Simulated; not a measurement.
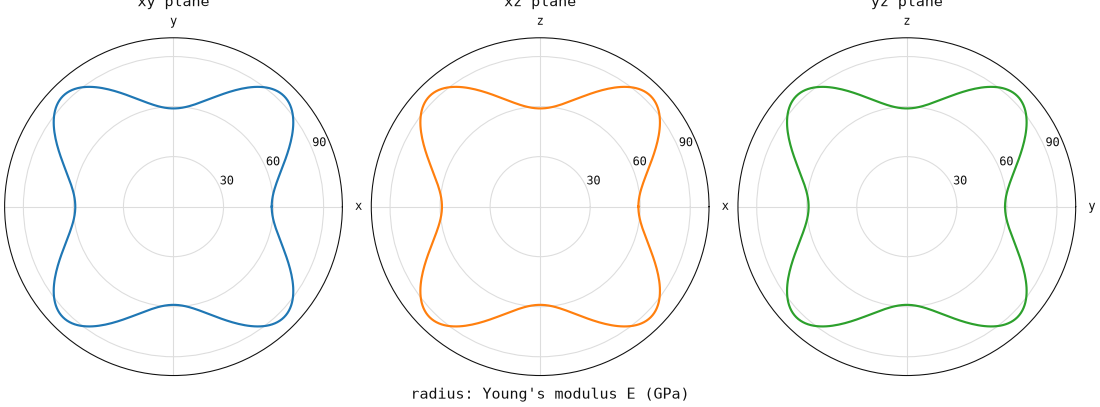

The plot gives the computed Young's modulus as a function of direction in the xy, xz and yz planes.

Method: all-electron LAPW DFT, no spin polarisation; elastic constants in Voigt order on the axes of the given cell. Level: PBEsol.

Q: For which of these solids was it computed?
A. CaO, Fm-3m (No. 225), 13.9 Å³/atom
B. ZnS, F-43m (No. 216), 19.7 Å³/atom
C. LiCl, Fm-3m (No. 225), 16.9 Å³/atom

A: B, ZnS: E along x, y, z: 58.9, 58.9, 58.9 GPa. The others give: CaO, E along x, y, z: 177, 177, 177 GPa; LiCl, E along x, y, z: 41.7, 41.7, 41.7 GPa.

Timing: 3 timed runs behind this (PBEsol elastic-constant) took 13 to 68 s of wall time each, on one thread of various Arm Neoverse and Intel Xeon processors. Shared hosts; development build.
